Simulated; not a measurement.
System: LiHF₂, space group R-3m (No. 166), 4 atoms in the primitive cell, relaxed with r2SCAN+rVV10; a = 2.935 Å, c = 13.093 Å (hexagonal axes). Starting point: r2SCAN, built-in PAW set, no spin polarisation, no spin-orbit coupling, 6×6×6 k mesh, 500 eV cutoff, fixed occupations. Many-body step: G0W0 with empty bands 52, screening cutoff 80 eV and frequency treatment contour deformation.

In r2SCAN the smallest gap over these k points is 9.24 eV, with direct gaps of 9.43 eV at Γ, 10.20 eV at Z and 13.34 eV at L.

What does G0W0 give?

Answer. Over the k points that were corrected, the smallest gap goes from 9.24 eV in r2SCAN (Z to Γ) to 13.03 eV in G0W0 (direct at Γ), a change of +3.79 eV (+41 %). Counted from the valence top, the lowest empty level moves by +3.79 eV at Γ, +3.85 eV at Z and +4.03 eV at L; over the 32 points that were corrected the shifts run from +3.79 to +4.41 eV: a spread of 0.62 eV on a mean of 4.07 eV, so one scissor shift doesn't describe this level. The top filled level also moves against the valence top, by +0.19 eV at Γ. The quasiparticle weight (renormalisation factor) lies between 0.84 and 0.91 for the top filled and first empty levels.

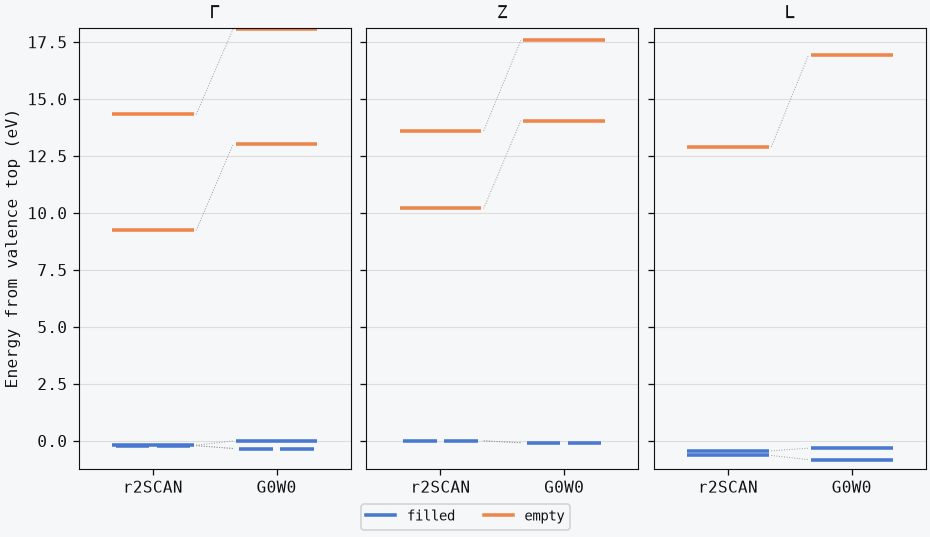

Levels at Γ, Z and L in r2SCAN and in G0W0, each set counted from its own valence top. Degenerate partners of corrected states are drawn at the same energy. In reduced coordinates of the cell that was run, Z is (0.5, 0.5, 0.5) and L is (0.5, 0, 0).

| k point | r2SCAN direct gap (eV) | G0W0 direct gap (eV) |
| --- | --- | --- |
| Γ | 9.43 | 13.03 |
| Z | 10.20 | 14.14 |
| L | 13.34 | 17.25 |

The k mesh is thin for GW. The PAW data sets were made with another functional. The cell comes from a database of computed structures, and whether it is the stable form of this composition wasn't checked. Bands, cutoffs and mesh are finite, so these values aren't at the basis limit.

Run time: the run behind this (4 atoms in its input) took 71 s of wall time on 2 threads of Arm Neoverse V2, with a peak memory of 0.46 GiB. Launch command: `dft run input.yaml --threads 2 --pin off --max-ram 3686MiB --backend cpu --events-out ev --progress --plain --runs-dir out`. The host was shared, so the time is rough. The program was a development build.
